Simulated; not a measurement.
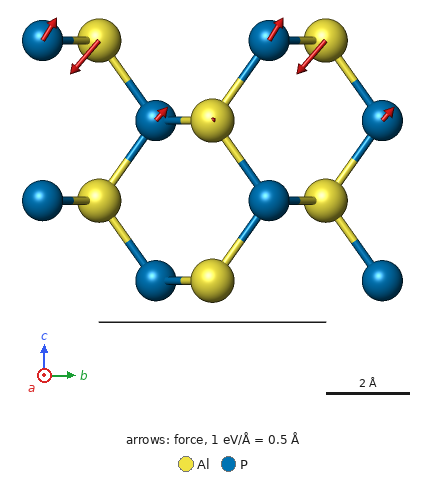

Starting geometry of a slab of composition AlP (cut from the F-43m phase) with the computed forces as red arrows. The picture is a ball-and-stick view of the cell of the calculation, outlined in the plane, without the vacuum, seen along the a axis.

Case: clean slab, lower half held. The slab is the (1 1 0) face of AlP. 4 atoms are held fixed.

Level of theory: DFT r2SCAN, scalar-relativistic, plane waves, PAW. Set-up: plane-wave cutoff 500 eV; k-point mesh 7 × 5 × 1; occupations gaussian; smearing width 0.05 eV; no spin polarisation; dipole correction; atoms relaxed in a fixed cell; force threshold 0.03 eV/Å; at most 70 steps.

### Is this structure relaxed? If not, where do the atoms go?

It isn't relaxed: the largest force vector, on an Al atom, is 2.18 eV/Å. The final displacements follow the starting forces only in part (cosine between the two patterns 0.81). The atom that moves furthest is an Al atom (0.57 Å at 42° to the normal (−c side)). Largest moves by element: Al 0.57 Å, P 0.20 Å. The cell doesn't change. Among the contacts that change: Al–P 2.372 → 2.437 Å, Al–P 2.372 → 2.311 Å, Al–P 2.372 → 2.389 Å, Al–P 2.372 → 2.360 Å. Among the angles between lasting bonds that change: Al–P–Al 109.5° → 92.5°, Al–P–Al 109.5° → 95.0°, P–Al–P 109.5° → 122.1°. Over 4 geometry steps the energy falls by 0.659 eV per cell of the calculation. The largest force component goes from 1.7 to 0.0076 eV/Å. The run took 75 s on 2 threads of Intel(R) Xeon(R) 6975P-C (Granite Rapids) (shared host), peak memory 1.4 GiB.
